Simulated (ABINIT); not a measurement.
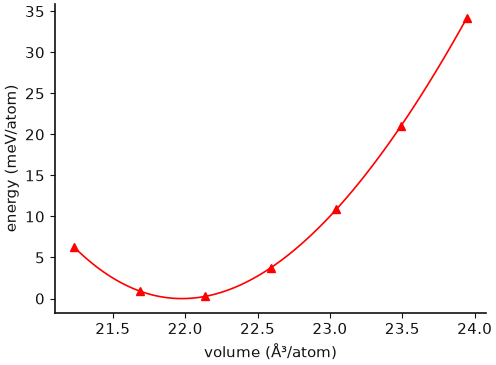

The picture above shows the energy against volume.

How it was computed, with ABINIT 10.8.3: plane-wave DFT, no spin polarisation; energies at scaled volumes of the given cell, shape and fractions fixed, counted from the fit's minimum, third-order Birch-Murnaghan fit. Level: LDA.

**For which of these solids was it computed?**
A. Os, P6_3/mmc (No. 194)
B. GaAs, F-43m (No. 216)
C. CdO, Fm-3m (No. 225)

B, GaAs: energy from 0.25 meV/atom to 34.16 meV/atom, V0 21.98 Å³/atom, B0 74.2 GPa. The others give: Os, energy from 0 meV/atom to 110 meV/atom, V0 13.71 Å³/atom, B0 455 GPa; CdO, energy from −0.01 meV/atom to 57.10 meV/atom, V0 12.45 Å³/atom, B0 164 GPa.

For CdO, limits of the calculation: pressures at fixed basis lie under the slope of the energies; the cutoff is too low for a sound stress, which is left out.

For GaAs, limits of the calculation: pressures at fixed basis lie under the slope of the energies.

For Os, limits of the calculation: pressures at fixed basis lie under the slope of the energies; the atomic fractions, and in a volume scan the shape, are frozen while scaling, which makes layered, chain and framework solids too stiff.

Time and hardware: 3 timed runs behind this (LDA equation of state; inputs of 2 atoms) took 40 s to 1.8 min of wall time each, on one thread of Arm Neoverse V1 or Arm Neoverse V2. Launch command: `abinit run.abi > log 2>&1`. The hosts were shared with other jobs.
